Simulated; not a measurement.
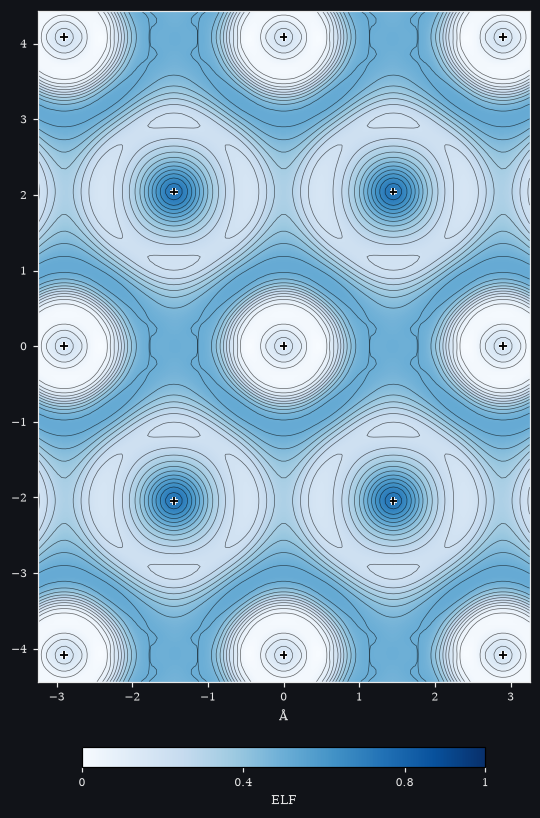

The electron localisation function on a plane through atoms (crosses mark nuclei in the plane).

Theory: DFT PBE, scalar-relativistic, plane waves, PAW.

Candidates:
A. TaS$_{2}$, a = 3.34 Å, b = 3.34 Å, c = 14.10 Å, α = 90.00°, β = 90.00°, γ = 120.00°. Space group P6₃/mmc; a cell that goes back to a database of computed crystals (as listed there, or changed since), not necessarily the ambient phase.
B. AlNi, a = 2.89 Å, b = 2.89 Å, c = 2.90 Å, α = 90.00°, β = 90.00°, γ = 90.00°. Space group P4/mmm; a cell that goes back to a database of computed crystals (as listed there, or changed since), not necessarily the ambient phase; computed without spin polarisation.
C. Co, a = 2.49 Å, b = 2.49 Å, c = 4.03 Å, α = 90.00°, β = 90.00°, γ = 120.00°. Space group P6₃/mmc; spin-polarised.

### Which system is this?

Candidate B: AlNi on the (11̄0) plane of the standardised cell, which holds Al and Ni. Al–Ni (2.51 Å): the ELF is about 0.40 at the midpoint.

Timing: 3 timed runs behind this (PBE cell relaxation; inputs of 2 to 6 atoms) took 53 s to 2.6 min of wall time each, on 1 to 2 threads of Arm Neoverse V2. The hosts were shared with other jobs. The program was a development build.
